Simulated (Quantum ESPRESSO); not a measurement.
**CdGeAs2: 7 runs along one coordinate**

System: CdGeAs2 (8 atoms in the cell).
Method: Kohn-Sham DFT of a periodic cell, LDA, GBRV 1.5 LDA, no spin polarisation (Quantum ESPRESSO 7.5).

The 7 runs differ only in the geometry, by an even scaling of the cell at fixed fractional positions. The structure derives from a Materials Project entry.

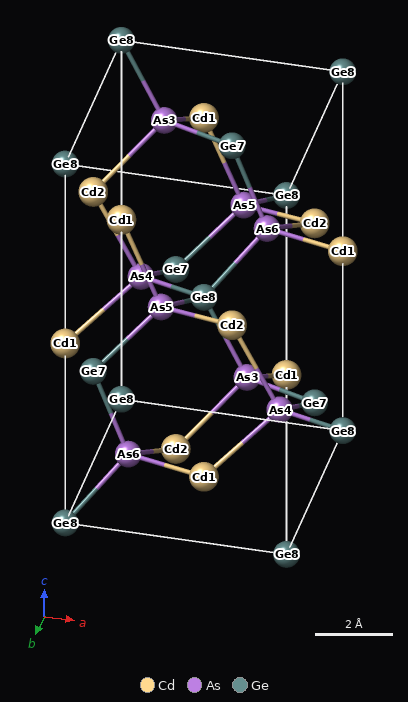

Figure 1. The structure of run 4 (ball-and-stick view of the cell 2 times as large as that of the calculation, set on its symmetry axes, seen at an oblique angle; atoms are numbered from 1 in the order of the input). An atom can appear more than once, as a periodic image.

## Input of run 4
```
&CONTROL
  calculation = 'scf'
  prefix = 'pwscf'
  outdir = './tmp'
  pseudo_dir = './pseudo'
  tprnfor = .true.
  tstress = .true.
  disk_io = 'nowf'
/
&SYSTEM
  ibrav = 0
  nat = 8
  ntyp = 3
  ecutwfc = 45
  ecutrho = 360
  nbnd = 48
  occupations = 'smearing'
  smearing = 'fd'
  degauss = 0.00367493
/
&ELECTRONS
  conv_thr = 1.6d-09
  electron_maxstep = 120
  mixing_beta = 0.5
/
ATOMIC_SPECIES
Cd   112.4140 cd_lda_v1.uspp.F.UPF
As    74.9216 as_lda_v1.uspp.F.UPF
Ge    72.6300 ge_lda_v1.4.uspp.F.UPF
CELL_PARAMETERS angstrom
  -2.9888745628    2.9888745628    5.6642966801
   2.9888745628   -2.9888745628    5.6642966801
   2.9888745628    2.9888745628   -5.6642966801
ATOMIC_POSITIONS crystal
Cd     0.5000000000    0.5000000000    0.0000000000
Cd     0.2500000000    0.7500000000    0.5000000000
As     0.0962175700    0.1250000000    0.4712175700
As     0.3750000000    0.9037824300    0.0287824300
As     0.6537824300    0.6250000000    0.5287824300
As     0.8750000000    0.3462175700    0.9712175700
Ge     0.7500000000    0.2500000000    0.5000000000
Ge     0.0000000000    0.0000000000    0.0000000000
K_POINTS automatic
5 5 5 0 0 0
```

Command:
```bash
OMP_NUM_THREADS=1 mpirun -n 2 pw.x -nk 2 -in pw.in > pw.out
```

Run 5 differs from it as follows:
```diff
-  -2.9888745628    2.9888745628    5.6642966801
-   2.9888745628   -2.9888745628    5.6642966801
-   2.9888745628    2.9888745628   -5.6642966801
+  -3.0086690109    3.0086690109    5.7018096719
+   3.0086690109   -3.0086690109    5.7018096719
+   3.0086690109    3.0086690109   -5.7018096719
```

## Results, with one run withheld

```tsv
run	volume per atom (Å³)	free energy per atom, from the lowest run given (meV)	pressure (GPa)	gap on the mesh (eV)
1	23.783	3.14	1.67	0.17
2	24.289	0.00	0.20	0.23
3	24.795	1.28	−1.12	0.22
4	25.301	6.48	−2.29	0.22
5	25.807	?	?	?
6	26.313	26.96	−4.25	0.22
7	26.819	41.49	−5.07	0.21
```

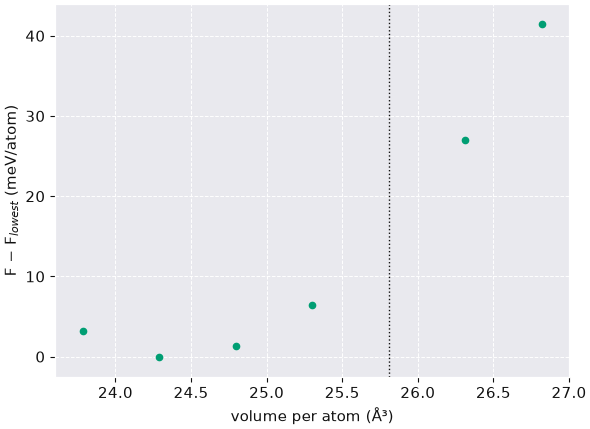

Figure 2. Free energy per atom of the runs given; the dotted line marks run 5.

Fit the runs given and predict run 5.

A cubic polynomial in V^(−2/3) (the Birch–Murnaghan form), fitted to the 6 runs given, misses them by under 0.01 meV per atom. With x = V^(−2/3) − 0.11641 Å⁻², it reads F = 4.8765 − 3946.1 x + 7.7901e+05 x² + 2.44e+06 x³ (meV per atom). At run 5 it gives 15.17 meV per atom, and the run itself gives 15.17. The slope of the fit gives a pressure −dF/dV of −3.26 GPa there, and the run prints −3.33 GPa. The two needn't agree exactly: the fit is approximate, and the printed stress carries an error of its own. The fit has its minimum at 24.387 Å³ per atom, where V d²F/dV² gives 65.8 GPa. Cell shape and fractional positions are held, so this is the stiffness under even scaling; the relaxed bulk modulus wasn't computed. The gap on the mesh lies between 0.17 eV (run 1) and 0.23 eV (run 2); run 5 has 0.22 eV. These are gaps of this functional on this mesh, which can miss the band edges; they aren't the measured gap.

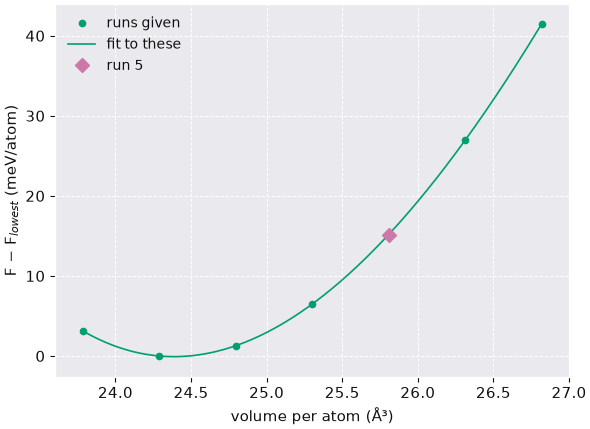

Figure 3. The fit and the withheld run.

## Some lines of the output (run 5)
```
[...]
     total energy              =    -814.25861629 Ry
     total energy              =    -814.42171279 Ry
     total energy              =    -814.45037531 Ry
     total energy              =    -814.45084063 Ry
     total energy              =    -814.45101418 Ry
     total energy              =    -814.45104955 Ry
     total energy              =    -814.45104994 Ry
     total energy              =    -814.45105007 Ry
     total energy              =    -814.45105009 Ry
     the Fermi energy is     5.9884 ev
!    total energy              =    -814.45105009 Ry
     The total energy is F=E-TS. E is the sum of the following terms:
     Computing stress (Cartesian axis) and pressure
          total   stress  (Ry/bohr**3)                   (kbar)     P=      -33.26
```

Notes on the run: negative rho.

Cost: 7 timed runs behind this (LDA single point; inputs of 8 atoms) took 1.7 to 2 min of wall time each (median 1.9 min), on 2 MPI ranks of Arm Neoverse V2. The hosts were shared, so the times are rough.
